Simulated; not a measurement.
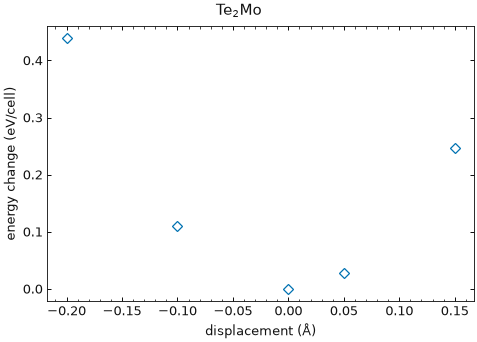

Calculation: all atoms of one element of a crystal moved along a line, all else fixed, by plane-wave density functional theory with PAW datasets, free energies less that of the undisturbed cell; scalar-relativistic. Level: r2SCAN, no spin polarisation.

- wave cutoff: 500 eV
- k mesh: 9×9×2
- occupations: Gaussian
- smearing width: 0.05 eV
- k shift: (0, 0, 0) (mesh steps)
- start: as given
- moved element: Mo
- direction: (0, 0, 1) (Cartesian unit vector)

Starting cell:
```yaml
crystal:
  lattice:
    - [3.56023, 0.00000, 0.00000]
    - [-1.78012, 3.08325, 0.00000]
    - [0.00000, 0.00000, 17.52406]
  atoms:
    - { symbol: Te, position: [0.33333, 0.66667, 0.89786] }
    - { symbol: Te, position: [0.33333, 0.66667, 0.10214] }
    - { symbol: Mo, position: [0.00000, 0.00000, 0.00000] }
```

Caption: Energy change against displacement for Te₂Mo, space group P-6m2 (No. 187).

The energy rises on both sides of the starting structure, which is therefore the lowest of these points. The energy change is 0.4384 eV/cell at displacement −0.20 Å and 0.2467 eV/cell at 0.15 Å; the lowest computed point is at displacement 0.00 Å (0.0000 eV/cell).

Caveats: odd k mesh can miss points on the zone edge; reference crystal is not relaxed.

Time and hardware: 5 of the runs behind this (r2SCAN single point; inputs of 3 atoms) took 15 to 19 s of wall time each (median 17 s), on one thread of Intel Xeon 6975P-C (Granite Rapids), where recorded. Launch command of the longest: `dft run input.yaml --threads 1 --pin off --max-ram 2560MiB --backend cpu --events-out ev --progress --plain --runs-dir out`. Some hosts were shared, so the times are rough. The program was a development build.
